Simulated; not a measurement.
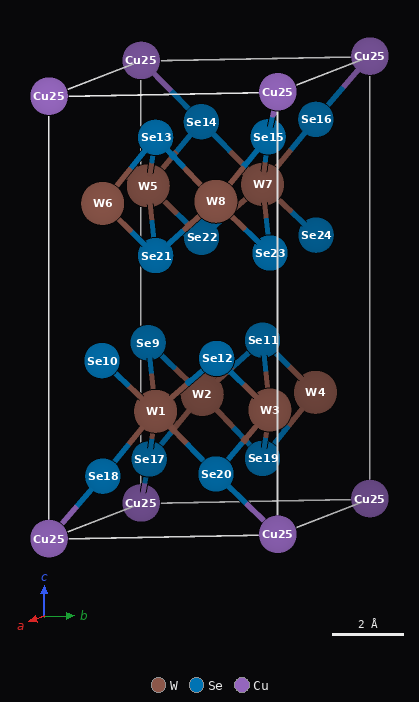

Fig. 1: The starting structure (ball-and-stick view of the cell of the calculation, seen slightly off an axis; atoms are numbered from 1 in the order of the input). An atom can appear more than once, as a periodic image. Near neighbours in the periodic cell (some may lie outside the picture): W has 6 Se at 2.50 to 2.57 Å; Se has 3 W at 2.52 to 2.54 Å; Se has 1 Cu at 2.48 to 2.52 Å and 3 W at 2.50 to 2.57 Å; Cu has 6 Se at 2.48 to 2.52 Å.

## Run report: CuW8Se16 (charge +1), geometry relaxation (part 1 of 4)

CuW8Se16 (defect cell, 25 atoms in the cell, total charge +1), computed with DFT PBE+D3(BJ), scalar-relativistic, plane waves, PAW, spin-polarised.

The structure derives from a Materials Project entry. It belongs to a series of runs on one base structure; here: Cu interstitial, charge +1, atoms relaxed at the host's cell. Figures and captions count atoms from 1; the log counts them from 0 in places.

**The program's output**
```
Engine: dft, x86_64-unknown-linux-gnu
Pseudopotentials: kind: paw
Pseudopotential: W, paw, valence charge 14, recommended cutoff 420 eV (normal), W.paw
Pseudopotential: Se, paw, valence charge 16, recommended cutoff 420 eV (normal), Se.paw
Pseudopotential: Cu, paw, valence charge 19, recommended cutoff 420 eV (normal), Cu.paw
Functional definition: PBE
  parameter kappa = 0.804
  parameter beta = 0.06672455060314922
  exchange = pbe_x(kappa = kappa, mu = beta*pi^2/3)
  correlation = pbe_c(beta = beta)
Crystal: 25 atoms, lattice volume = 476.487 Å³
Basis set: ecut = 420 eV, 9211 PW (Γ), exchange–correlation on 90×90×180 points (8 copies of the dense FFT grid, shifted against one another)
Bands: 233, of which v1, the nominal top of the filled ones, is band 193 counted from 1 (192 counted from 0)
Symmetry: 1 space group operations
Space group: P1 (ITA 1), of the structure as read, at distance tolerance 7.8e-5 Å
Magnetic group: BNS 1.1 (UNI 1), of the structure as read, at distance tolerance 7.8e-5 Å
k-points: 9 of 18 (time reversal used)
Non-local potential: W, projectors of the file, l = 0: 3, l = 1: 2, l = 2: 2, l = 3: 1
Non-local potential: Se, projectors of the file, l = 0: 2, l = 1: 2, l = 2: 3, l = 3: 1
Non-local potential: Cu, projectors of the file, l = 0: 3, l = 1: 2, l = 2: 3, l = 3: 1
PAW form: soft (Blöchl's): semilocal exchange-correlation on the pseudo side does not see the compensation charge
PAW one-centre angular grid: W, 590 points (default); XC on 64 Gauss nodes
PAW one-centre angular grid: Se, 590 points (default); XC on 64 Gauss nodes
PAW one-centre angular grid: Cu, 590 points (default); XC on 64 Gauss nodes
Initial density: superposition of atomic densities (chi_scale 0.1, normalization cell, long waves kept (reshape's long-wave potential 0.67 eV rms))
Starting moments: Σ|m| = 2 μB on 1 of 25 sites
Initial wavefunctions: pseudopotential atomic-orbital guess
Functional: x = pbe(κ = 0.804, μ = 0.2195149727645171), c = pbe(β = 0.06672455060314922)
SCF iter   1: F=—  HF=-177250.936240 eV  |F-HF|=—  |Δ(HF+E_count)|=         —  Δρ=6.43e-2 (↑3.02e-2 ↓6.43e-2)  dr2=3.92e1  dr2_m=8.03e0  M=0.222 μB ∫|m|=0.251 μB  β_m=0.30  ethr=3.10e-3  ⟨swp⟩=6.0  Hψ=14147  notcnv=0  defer=82
preconditioner: auto → Resta (q_TF=auto, 2.634 Å⁻¹)  ε∞=6.3  [insulator: Δε(μ)=0.067 eV  Ē_g=9.196 eV  σ=0.010 eV  W_gap=1.00  n_scr=136 (ndim 8)  ℏωp=21.1 eV  f_vac=0.015  D(μ)=0.00/eV (n_scr^D=0)  ε∞_Penn≈6.3]
spin=Collinear: Resta preconditioning applied to the charge; magnetization (m = ρ↑ − ρ↓) channel mixes plain (no charge-response kernel on spin).
SCF iter   2: F=—  HF=-177247.273218 eV  |F-HF|=—  |Δ(HF+E_count)|=    3.66e0  Δρ=3.43e-2 (↑3.01e-2 ↓3.43e-2)  dr2=6.93e0  dr2_m=3.82e0  M=0.000 μB ∫|m|=0.223 μB  β_m=0.30  ethr=3.10e-3  ⟨swp⟩=2.1  Hψ=8306  notcnv=0  defer=634
SCF iter   3: F=—  HF=-177246.470116 eV  |F-HF|=—  |Δ(HF+E_count)|=   8.03e-1  Δρ=2.29e-2 (↑2.29e-2 ↓2.24e-2)  dr2=1.92e0  dr2_m=1.96e0  M=0.000 μB ∫|m|=0.192 μB  β_m=0.30  ethr=1.79e-3  ⟨swp⟩=2.0  Hψ=4934  notcnv=0  defer=634
SCF iter   4: F=—  HF=-177246.243033 eV  |F-HF|=—  |Δ(HF+E_count)|=   2.27e-1  Δρ=1.68e-2 (↑1.68e-2 ↓1.39e-2)  dr2=2.42e-1  dr2_m=1.01e0  M=0.000 μB ∫|m|=0.172 μB  β_m=0.30  ethr=4.98e-4  ⟨swp⟩=3.0  Hψ=7177  notcnv=0  defer=634
SCF iter   5: F=—  HF=-177246.292492 eV  |F-HF|=—  |Δ(HF+E_count)|=   4.95e-2  Δρ=1.29e-2 (↑1.29e-2 ↓9.70e-3)  dr2=8.33e-2  dr2_m=5.47e-1  M=0.000 μB ∫|m|=0.134 μB  β_m=0.30  ethr=6.27e-5  ⟨swp⟩=2.4  Hψ=5148  notcnv=0  defer=622
SCF iter   6: F=—  HF=-177246.314483 eV  |F-HF|=—  |Δ(HF+E_count)|=   2.20e-2  Δρ=8.41e-3 (↑8.41e-3 ↓8.38e-3)  dr2=1.42e-2  dr2_m=3.05e-1  M=0.000 μB ∫|m|=0.098 μB  β_m=0.30  ethr=2.16e-5  ⟨swp⟩=2.1  Hψ=4769  notcnv=0  defer=622
SCF iter   7: F=—  HF=-177246.330508 eV  |F-HF|=—  |Δ(HF+E_count)|=   1.60e-2  Δρ=6.20e-3 (↑6.18e-3 ↓6.20e-3)  dr2=2.89e-3  dr2_m=1.67e-1  M=0.000 μB ∫|m|=0.076 μB  β_m=0.30  ethr=3.69e-6  ⟨swp⟩=2.2  Hψ=7412  notcnv=0  defer=622
Mixer restart at iter 7: flushing history
spin-set hold released at iteration 7 (site moments contracting): the magnetisation degrees of freedom join the quasi-Newton model from the next iteration; the mixer history was flushed
SCF iter   8: F=—  HF=-177246.340816 eV  |F-HF|=—  |Δ(HF+E_count)|=   1.03e-2  Δρ=5.09e-3 (↑4.14e-3 ↓5.09e-3)  dr2=4.66e-3  dr2_m=9.25e-2  M=0.000 μB ∫|m|=0.058 μB  β_m=0.65  ethr=7.49e-7  ⟨swp⟩=2.1  Hψ=7095  notcnv=0  defer=622
SCF iter   9: F=—  HF=-177246.377272 eV  |F-HF|=—  |Δ(HF+E_count)|=   3.65e-2  Δρ=3.14e-3 (↑3.14e-3 ↓2.64e-3)  dr2=1.20e-1  dr2_m=2.71e-4  M=0.000 μB ∫|m|=0.011 μB  β_m=0.45  ethr=7.49e-7  ⟨swp⟩=3.5  Hψ=8444  notcnv=0  defer=622
SCF iter  10: F=—  HF=-177246.354594 eV  |F-HF|=—  |Δ(HF+E_count)|=   2.27e-2  Δρ=1.51e-4 (↑1.51e-4 ↓1.06e-4)  dr2=3.18e-4  dr2_m=2.29e-5  M=0.000 μB ∫|m|=0.008 μB  β_m=0.58  ethr=7.49e-7  ⟨swp⟩=3.1  Hψ=8823  notcnv=0  defer=622
SCF iter  11: F=—  HF=-177246.354696 eV  |F-HF|=—  |Δ(HF+E_count)|=   1.03e-4  Δρ=7.20e-5 (↑7.20e-5 ↓6.00e-5)  dr2=8.74e-5  dr2_m=4.81e-6  M=0.000 μB ∫|m|=0.005 μB  β_m=0.79  ethr=8.24e-8  ⟨swp⟩=2.0  Hψ=6000  notcnv=0  defer=622
SCF iter  12: F=—  HF=-177246.354806 eV  |F-HF|=—  |Δ(HF+E_count)|=   1.10e-4  Δρ=5.86e-5 (↑5.86e-5 ↓4.54e-5)  dr2=1.10e-4  dr2_m=5.81e-7  M=0.000 μB ∫|m|=0.002 μB  β_m=0.85  ethr=2.27e-8  ⟨swp⟩=2.0  Hψ=7046  notcnv=0  defer=622
SCF iter  13: F=—  HF=-177246.354830 eV  |F-HF|=—  |Δ(HF+E_count)|=   2.34e-5  Δρ=5.34e-5 (↑5.34e-5 ↓5.22e-5)  dr2=5.62e-5  dr2_m=1.60e-8  M=0.000 μB ∫|m|=0.000 μB  β_m=0.78  ethr=2.27e-8  ⟨swp⟩=2.0  Hψ=6956  notcnv=0  defer=622
SCF iter  14: F=-177246.354828 eV  HF=-177246.354828 eV  |F-HF|=4.12e-7  |Δ(HF+E_count)|=   2.29e-6  Δρ=6.85e-6 (↑6.85e-6 ↓6.11e-6)  dr2=2.02e-6  dr2_m=1.18e-8  M=0.000 μB ∫|m|=0.000 μB  ethr=4.05e-9  ⟨swp⟩=15.3  Hψ=37940  notcnv=0
WARN: the starting moments were not kept: the SCF closed with an absolute magnetisation of 1.9e-4 μB, where they sum to 2 μB in size (1 site). That is at most 0.1 of that sum. Measured as dr2_m measures the in/out step, that magnetisation stands 4.8e-9 eV from none, at or under the dr2_threshold of 1.6e-5 eV: it is no larger than a step whose dr2_m would equal this threshold. The system may hold no moment; this SCF shows only that its start led to no more than that. To try another start: raise the starting moments (crystal.atoms[].spin, magnetization.per_species, magnetization.initial_magnetization, or on a non-collinear deck that types none of these the spinor_matrix: blocks that start its atoms; where the total moment is fixed, keep their sum and leave initial_magnetization as it is; typed ones take the place of any that the run laid by itself, positive ones on a crystal's lanthanoids without a Hubbard term where scf.initial_density.shell_occupations: [] is typed) or, if the notice of its spin-set hold's release reads "site moments contracting" or "site moments show no strong build", lengthen the hold (scf.mixing.spin_hold: { on: { confirm: 4 } }). Each may lead to a state that holds a moment. A second SCF, from the converged charge density, with the starting moments and any scf.initial_density.shell_occupations laid on it anew, would have followed, and was not run: the deck does not ask for one (magnetization.retry_lost_moments is false, the default). To let it run, set magnetization.retry_lost_moments: true and run the deck again, where that key's refused combinations let it; where memory then withholds it, that run's warning says so.
SCF 1 converged in 14 iterations: F = -177246.354828 eV  dr2 = 2.02e-6
  greatest PAW one-centre occupation: 1.000 electrons in one spin orbital (limit 2), on the Cu atom at site 24 (counted from 0), in its partial waves of l = 0
relax step   1: F+E_penalty+E_count = -177246.35482801 eV  Δ(F+E_penalty+E_count) = +0.000e0 eV  max|allowed force component| = 4.838e-1 eV/Å  Δτ_max = 0.0000 Å  (14 SCF iters, dr2 threshold 1.56e-5 eV, accepted)
Initial density: handed on by an earlier stage of this run
Starting moments: Σ|m| = 2 μB on 1 of 25 sites; this step starts from the density that it was given
Initial wavefunctions: those handed on with the density
iter 1 solved again at ethr=1.62e-5 eV; its pass at ethr=3.10e-3 eV (dr2=6.25e-2 eV) is discarded
SCF iter   1: F=—  HF=-177246.355800 eV  |F-HF|=—  |Δ(HF+E_count)|=         —  Δρ=1.97e-3 (↑1.92e-3 ↓1.97e-3)  dr2=6.34e-2  dr2_m=5.48e-3  M=0.000 μB ∫|m|=0.003 μB  β_m=0.30  ethr=1.62e-5  ⟨swp⟩=2.0  Hψ=12550  notcnv=0  defer=622
preconditioner: auto → Resta (q_TF=auto, 2.634 Å⁻¹)  ε∞=6.7  [insulator: Δε(μ)=0.431 eV  Ē_g=8.804 eV  σ=0.010 eV  W_gap=1.00  n_scr=136 (ndim 8)  ℏωp=21.1 eV  f_vac=0.036  D(μ)=0.00/eV (n_scr^D=0)  ε∞_Penn≈6.7]
spin=Collinear: Resta preconditioning applied to the charge; magnetization (m = ρ↑ − ρ↓) channel mixes plain (no charge-response kernel on spin).
SCF iter   2: F=—  HF=-177246.350845 eV  |F-HF|=—  |Δ(HF+E_count)|=   4.96e-3  Δρ=1.32e-3 (↑1.28e-3 ↓1.32e-3)  dr2=1.52e-2  dr2_m=2.69e-3  M=0.000 μB ∫|m|=0.002 μB  β_m=0.45  ethr=1.62e-5  ⟨swp⟩=3.1  Hψ=4502  notcnv=0  defer=622
SCF iter   3: F=—  HF=-177246.350241 eV  |F-HF|=—  |Δ(HF+E_count)|=   6.04e-4  Δρ=6.37e-4 (↑6.26e-4 ↓6.37e-4)  dr2=4.39e-3  dr2_m=4.20e-4  M=0.000 μB ∫|m|=0.001 μB  β_m=0.53  ethr=3.93e-6  ⟨swp⟩=2.0  Hψ=4320  notcnv=0  defer=622
SCF iter   4: F=—  HF=-177246.350078 eV  |F-HF|=—  |Δ(HF+E_count)|=   1.63e-4  Δρ=3.81e-4 (↑3.81e-4 ↓3.80e-4)  dr2=2.03e-3  dr2_m=3.47e-7  M=0.000 μB ∫|m|=0.000 μB  β_m=0.41  ethr=1.14e-6  ⟨swp⟩=2.0  Hψ=7566  notcnv=0  defer=622
SCF iter   5: F=—  HF=-177246.349736 eV  |F-HF|=—  |Δ(HF+E_count)|=   3.42e-4  Δρ=8.57e-5 (↑8.50e-5 ↓8.57e-5)  dr2=9.93e-5  dr2_m=6.64e-6  M=0.000 μB ∫|m|=0.000 μB  β_m=0.65  ethr=5.27e-7  ⟨swp⟩=2.0  Hψ=7158  notcnv=0  defer=622
SCF iter   6: F=—  HF=-177246.349756 eV  |F-HF|=—  |Δ(HF+E_count)|=   1.98e-5  Δρ=2.94e-5 (↑2.94e-5 ↓2.94e-5)  dr2=2.15e-5  dr2_m=2.66e-7  M=0.000 μB ∫|m|=0.000 μB  β_m=0.66  ethr=2.57e-8  ⟨swp⟩=2.0  Hψ=4936  notcnv=0  defer=622
SCF iter   7: F=-177246.349758 eV  HF=-177246.349757 eV  |F-HF|=4.73e-7  |Δ(HF+E_count)|=   1.10e-6  Δρ=8.45e-6 (↑8.41e-6 ↓8.45e-6)  dr2=1.75e-6  dr2_m=1.21e-9  M=0.000 μB ∫|m|=0.000 μB  ethr=3.79e-9  ⟨swp⟩=16.3  Hψ=40404  notcnv=0
the starting moments were not kept: the SCF closed with an absolute magnetisation of 1.9e-5 μB, where they sum to 2 μB in size (1 site). That is at most 0.1 of that sum. Measured as dr2_m measures the in/out step, that magnetisation stands 1.5e-11 eV from none, at or under the dr2_threshold of 1.5e-5 eV: it is no larger than a step whose dr2_m would equal this threshold.
SCF 2 converged in 7 iterations: F = -177246.349758 eV  dr2 = 1.75e-6
relax step   2: F+E_penalty+E_count = -177246.34975777 eV  Δ(F+E_penalty+E_count) = +5.070e-3 eV  max|allowed force component| = 4.243e-1 eV/Å  Δτ_max = 0.0758 Å  (7 SCF iters, dr2 threshold 1.46e-5 eV, rejected (line search))
SCF iter   1: F=—  HF=-177246.394786 eV  |F-HF|=—  |Δ(HF+E_count)|=         —  Δρ=1.36e-3 (↑1.32e-3 ↓1.36e-3)  dr2=2.60e-2  dr2_m=2.88e-3  M=0.000 μB ∫|m|=0.002 μB  β_m=0.30  ethr=7.56e-5  ⟨swp⟩=3.6  Hψ=6993  notcnv=0  defer=622
preconditioner: auto → Resta (q_TF=auto, 2.634 Å⁻¹)  ε∞=6.8  [insulator: Δε(μ)=0.430 eV  Ē_g=8.791 eV  σ=0.010 eV  W_gap=1.00  n_scr=136 (ndim 8)  ℏωp=21.1 eV  f_vac=0.035  D(μ)=0.00/eV (n_scr^D=0)  ε∞_Penn≈6.8]
spin=Collinear: Resta preconditioning applied to the charge; magnetization (m = ρ↑ − ρ↓) channel mixes plain (no charge-response kernel on spin).
SCF iter   2: F=—  HF=-177246.393132 eV  |F-HF|=—  |Δ(HF+E_count)|=   1.65e-3  Δρ=9.31e-4 (↑9.06e-4 ↓9.31e-4)  dr2=6.72e-3  dr2_m=1.41e-3  M=0.000 μB ∫|m|=0.002 μB  β_m=0.47  ethr=6.73e-6  ⟨swp⟩=2.0  Hψ=4918  notcnv=0  defer=622
SCF iter   3: F=—  HF=-177246.393036 eV  |F-HF|=—  |Δ(HF+E_count)|=   9.54e-5  Δρ=4.12e-4 (↑4.02e-4 ↓4.12e-4)  dr2=1.90e-3  dr2_m=1.85e-4  M=0.000 μB ∫|m|=0.001 μB  β_m=0.54  ethr=1.74e-6  ⟨swp⟩=2.0  Hψ=4104  notcnv=0  defer=622
SCF iter   4: F=—  HF=-177246.393045 eV  |F-HF|=—  |Δ(HF+E_count)|=   8.88e-6  Δρ=1.89e-4 (↑1.89e-4 ↓1.89e-4)  dr2=4.92e-4  dr2_m=1.00e-6  M=0.000 μB ∫|m|=0.000 μB  β_m=0.44  ethr=4.91e-7  ⟨swp⟩=2.0  Hψ=7064  notcnv=0  defer=622
SCF iter   5: F=—  HF=-177246.392963 eV  |F-HF|=—  |Δ(HF+E_count)|=   8.23e-5  Δρ=5.81e-5 (↑5.76e-5 ↓5.81e-5)  dr2=4.39e-5  dr2_m=3.15e-6  M=0.000 μB ∫|m|=0.000 μB  β_m=0.57  ethr=1.28e-7  ⟨swp⟩=2.0  Hψ=7038  notcnv=0  defer=622
SCF iter   6: F=—  HF=-177246.392718 eV  |F-HF|=—  |Δ(HF+E_count)|=   2.45e-4  Δρ=2.33e-5 (↑2.29e-5 ↓2.33e-5)  dr2=9.84e-6  dr2_m=3.54e-7  M=0.000 μB ∫|m|=0.000 μB  β_m=0.64  ethr=1.14e-8  ⟨swp⟩=2.0  Hψ=7046  notcnv=0  defer=622
SCF iter   7: F=—  HF=-177246.392719 eV  |F-HF|=—  |Δ(HF+E_count)|=   1.46e-6  Δρ=5.71e-6 (↑5.68e-6 ↓5.71e-6)  dr2=7.81e-7  dr2_m=9.09e-10  M=0.000 μB ∫|m|=0.000 μB  β_m=0.76  ethr=2.55e-9  ⟨swp⟩=2.0  Hψ=4682  notcnv=0  defer=622
SCF iter   8: F=—  HF=-177246.392720 eV  |F-HF|=—  |Δ(HF+E_count)|=   4.28e-7  Δρ=3.74e-6 (↑3.74e-6 ↓3.74e-6)  dr2=4.01e-7  dr2_m=1.21e-10  M=0.000 μB ∫|m|=0.000 μB  β_m=0.74  ethr=2.02e-10  ⟨swp⟩=2.0  Hψ=6182  notcnv=0  defer=622
SCF iter   9: F=—  HF=-177246.392720 eV  |F-HF|=—  |Δ(HF+E_count)|=   5.53e-8  Δρ=1.58e-6 (↑1.58e-6 ↓1.58e-6)  dr2=1.09e-7  dr2_m=2.76e-11  M=0.000 μB ∫|m|=0.000 μB  β_m=0.70  ethr=1.04e-10  ⟨swp⟩=2.0  Hψ=4670  notcnv=0  defer=622
SCF iter  10: F=-177246.392720 eV  HF=-177246.392720 eV  |F-HF|=1.16e-9  |Δ(HF+E_count)|=   3.43e-9  Δρ=5.84e-7 (↑5.81e-7 ↓5.84e-7)  dr2=1.26e-8  dr2_m=2.49e-11  M=0.000 μB ∫|m|=0.000 μB  ethr=2.59e-11  ⟨swp⟩=13.8  Hψ=29267  notcnv=0
the starting moments were not kept: the SCF closed with an absolute magnetisation of 1.3e-6 μB, where they sum to 2 μB in size (1 site). That is at most 0.1 of that sum. Measured as dr2_m measures the in/out step, that magnetisation stands 6.0e-14 eV from none, at or under the dr2_threshold of 1.0e-7 eV: it is no larger than a step whose dr2_m would equal this threshold.
SCF 3 converged in 10 iterations: F = -177246.392720 eV  dr2 = 1.26e-8
relax step   3: F+E_penalty+E_count = -177246.39271993 eV  Δ(F+E_penalty+E_count) = -3.789e-2 eV  max|allowed force component| = 7.391e-2 eV/Å  Δτ_max = 0.0369 Å  (10 SCF iters, accepted)
SCF iter   1: F=—  HF=-177246.386008 eV  |F-HF|=—  |Δ(HF+E_count)|=         —  Δρ=2.31e-3 (↑2.13e-3 ↓2.31e-3)  dr2=3.69e-3  dr2_m=2.09e-2  M=0.000 μB ∫|m|=0.006 μB  β_m=0.30  ethr=8.57e-6  ⟨swp⟩=3.0  Hψ=8634  notcnv=0  defer=622
preconditioner: auto → Resta (q_TF=auto, 2.634 Å⁻¹)  ε∞=6.8  [insulator: Δε(μ)=0.440 eV  Ē_g=8.786 eV  σ=0.010 eV  W_gap=1.00  n_scr=136 (ndim 8)  ℏωp=21.1 eV  f_vac=0.035  D(μ)=0.00/eV (n_scr^D=0)  ε∞_Penn≈6.8]
spin=Collinear: Resta preconditioning applied to the charge; magnetization (m = ρ↑ − ρ↓) channel mixes plain (no charge-response kernel on spin).
SCF iter   2: F=—  HF=-177246.390644 eV  |F-HF|=—  |Δ(HF+E_count)|=   4.64e-3  Δρ=1.62e-3 (↑1.49e-3 ↓1.62e-3)  dr2=1.35e-3  dr2_m=1.02e-2  M=0.000 μB ∫|m|=0.005 μB  β_m=0.64  ethr=9.57e-7  ⟨swp⟩=2.0  Hψ=5972  notcnv=0  defer=622
SCF iter   3: F=—  HF=-177246.395350 eV  |F-HF|=—  |Δ(HF+E_count)|=   4.71e-3  Δρ=1.58e-4 (↑1.58e-4 ↓1.57e-4)  dr2=5.61e-4  dr2_m=1.65e-5  M=0.000 μB ∫|m|=0.001 μB  β_m=0.55  ethr=3.49e-7  ⟨swp⟩=2.0  Hψ=7075  notcnv=0  defer=622
SCF iter   4: F=—  HF=-177246.395296 eV  |F-HF|=—  |Δ(HF+E_count)|=   5.36e-5  Δρ=8.87e-5 (↑8.71e-5 ↓8.87e-5)  dr2=1.09e-4  dr2_m=8.90e-7  M=0.000 μB ∫|m|=0.001 μB  β_m=0.44  ethr=1.45e-7  ⟨swp⟩=2.0  Hψ=7046  notcnv=0  defer=622
SCF iter   5: F=—  HF=-177246.395259 eV  |F-HF|=—  |Δ(HF+E_count)|=   3.70e-5  Δρ=2.50e-5 (↑2.33e-5 ↓2.50e-5)  dr2=6.62e-6  dr2_m=6.56e-7  M=0.000 μB ∫|m|=0.001 μB  β_m=0.63  ethr=2.82e-8  ⟨swp⟩=2.0  Hψ=7038  notcnv=0  defer=622
SCF iter   6: F=—  HF=-177246.395011 eV  |F-HF|=—  |Δ(HF+E_count)|=   2.49e-4  Δρ=1.44e-5 (↑1.38e-5 ↓1.44e-5)  dr2=4.14e-6  dr2_m=7.02e-8  M=0.000 μB ∫|m|=0.000 μB  β_m=0.64  ethr=1.72e-9  ⟨swp⟩=2.0  Hψ=6965  notcnv=0  defer=622
SCF iter   7: F=—  HF=-177246.395011 eV  |F-HF|=—  |Δ(HF+E_count)|=   2.92e-8  Δρ=3.17e-6 (↑3.06e-6 ↓3.17e-6)  dr2=3.41e-7  dr2_m=1.40e-9  M=0.000 μB ∫|m|=0.000 μB  β_m=0.66  ethr=1.07e-9  ⟨swp⟩=2.0  Hψ=7046  notcnv=0  defer=622
iter 8 did not close the SCF: its close was put off for a magnetic moment that had not settled (scf_convergence_deferred on its scf_iter line)
SCF iter   8: F=-177246.395011 eV  HF=-177246.395011 eV  |F-HF|=2.94e-8  |Δ(HF+E_count)|=   5.31e-8  Δρ=1.44e-6 (↑1.31e-6 ↓1.44e-6)  dr2=5.71e-8  dr2_m=7.69e-10  M=0.000 μB ∫|m|=0.000 μB  β_m=0.83  ethr=2.59e-11  ⟨swp⟩=13.3  Hψ=30291  notcnv=0
SCF iter   9: F=-177246.395011 eV  HF=-177246.395011 eV  |F-HF|=1.60e-8  |Δ(HF+E_count)|=   4.56e-8  Δρ=7.39e-7 (↑7.39e-7 ↓7.34e-7)  dr2=2.52e-8  dr2_m=1.82e-11  M=0.000 μB ∫|m|=0.000 μB  ethr=1.48e-11  ⟨swp⟩=5.8  Hψ=25504  notcnv=0
the starting moments were not kept: the SCF closed with an absolute magnetisation of 6.8e-6 μB, where they sum to 2 μB in size (1 site). That is at most 0.1 of that sum. Measured as dr2_m measures the in/out step, that magnetisation stands 1.5e-12 eV from none, at or under the dr2_threshold of 1.0e-7 eV: it is no larger than a step whose dr2_m would equal this threshold.
SCF 4 converged in 9 iterations: F = -177246.395011 eV  dr2 = 2.52e-8
relax step   4: F+E_penalty+E_count = -177246.39501086 eV  Δ(F+E_penalty+E_count) = -2.291e-3 eV  max|allowed force component| = 8.951e-3 eV/Å  Δτ_max = 0.0165 Å  (9 SCF iters, accepted)
```

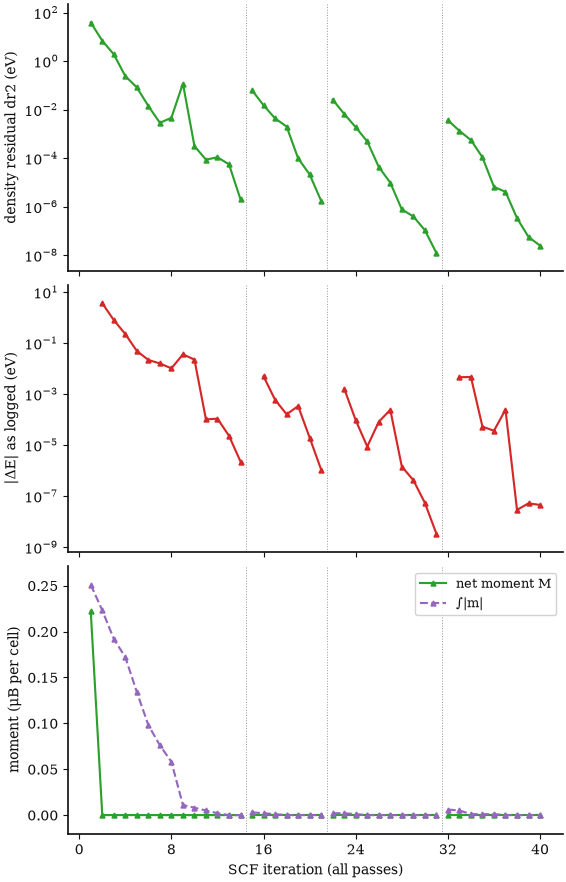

Fig. 2: Convergence of the self-consistent field: density residual dr2, size of the energy change and magnetic moment against the SCF iteration. The dotted lines part the SCF passes of the relaxation: geometry steps, rejected trials and re-solves on a re-selected basis. The passes take 14, 7, 10 and 9 iterations. The net moment goes from 0.2 to 0.0 μB per cell, and ∫|m| falls to zero.

Run time: the PBE+D3(BJ) relaxation behind this (25 atoms in its input) took 12 min of wall time on 4 threads of Intel Xeon at 2.5 GHz (Skylake/Cascade Lake), with a peak memory of 3.1 GiB. Launch command: `dft run input.yaml --threads 4 --pin off --max-ram 10240MiB --backend cpu --events-out ev --progress --plain --runs-dir out`. The machine was shared, so the time is rough. The program was a development build.
